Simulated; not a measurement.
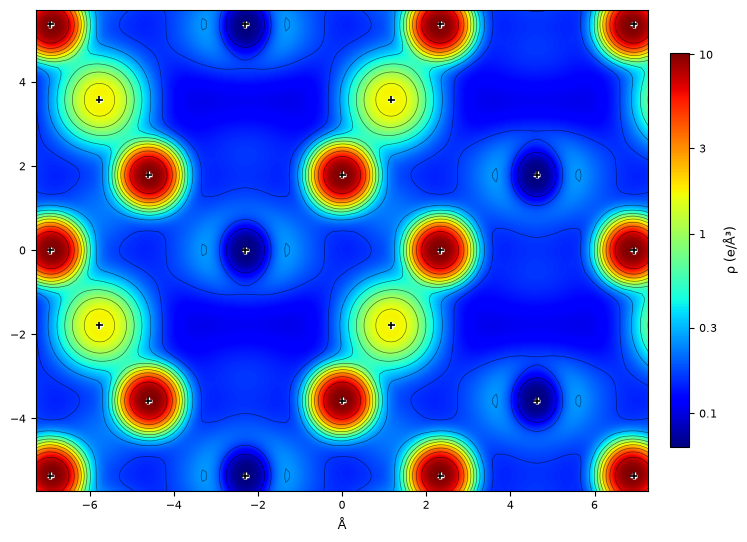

The valence electron density on a plane through atoms (crosses mark nuclei in the plane).

These are results of Kohn-Sham DFT of a periodic cell, PBEsol, built-in PAW, not measurements.

Candidates:
A. PtS₂, a = 3.61 Å, b = 3.61 Å, c = 5.14 Å, α = 90.00°, β = 90.00°, γ = 120.00°. Space group P-3m1; computed pressure about −2 GPa in this cell.
B. LuBi, a = 4.34 Å, b = 4.43 Å, c = 6.20 Å, α = 90.00°, β = 90.00°, γ = 90.00°. Space group Immm; a cell that goes back to a database of computed crystals (as listed there, or changed since), not necessarily the ambient phase.
C. Ti₂AlC, a = 3.10 Å, b = 3.10 Å, c = 13.87 Å, α = 90.00°, β = 90.00°, γ = 120.00°. Space group P6₃/mmc; a cell that goes back to a database of computed crystals (as listed there, or changed since), not necessarily the ambient phase; not relaxed (largest force 0.7 eV/Å); computed pressure about −9 GPa in this cell.

**Which candidate gave the map?**

Candidate C: Ti₂AlC on the (110) plane of the conventional cell, which holds Ti, Al and C. Ti–C (2.13 Å): ρ at the midpoint is about 0.54 e/Å³. Ti–Al (2.91 Å): ρ at the midpoint is about 0.19 e/Å³.

Wall times: PBEsol band structure (2 atoms), 2.9 s on 2 threads; PBEsol single point (2 runs, 3 to 8 atoms), 3.9 to 4.4 s each on 1 to 4 threads. They ran on various Intel Xeon processors. This isn't a like-for-like benchmark. The hosts were shared, and the program was a development build.
